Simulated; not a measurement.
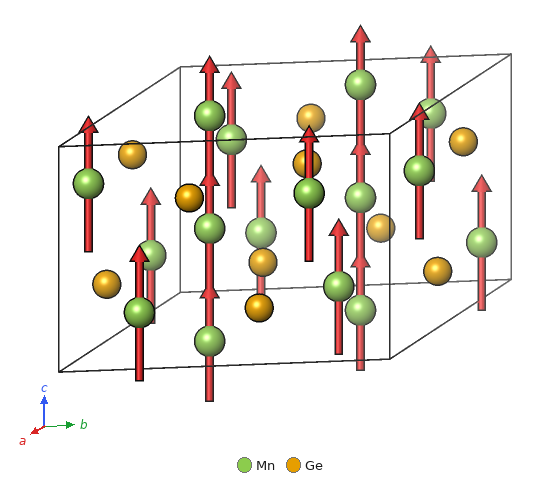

Spheres-only drawing of the structure, looking slightly off an axis. Atoms at the boundary of the simulation cell (the box) are drawn once for each face, edge or corner they touch. Arrows are the site magnetic moments above 0.25 μB; longer means larger, and red and blue are up and down (without spin-orbit coupling the axis itself is arbitrary).

This is the state reached for Mn5Ge3. The numbers come from an electronic-structure code, DFT PBE, scalar-relativistic, plane waves, PAW, using a cutoff energy of 420 eV, the zone sampled with 6×6×8 points, Gaussian smearing of 0.1 eV, collinear spins.

### What is the magnetic arrangement?

Ferromagnetic (within this cell). Site moments: 10 Mn +2.2 to +3.0 μB. The net spin moment of the whole cell is 26.6 μB.

Starting structure: a structure listed in the Materials Project. A relaxation with the program, DFT PBE, scalar-relativistic, plane waves, PAW gave the geometry drawn.

The PBE cell relaxation behind this (16 atoms in its input) took 35 min (wall time) on one thread of Intel Xeon Platinum 8259CL (Skylake/Cascade Lake), with a peak memory of 1.9 GiB. The host was shared, so the time is rough. The program was a development build.
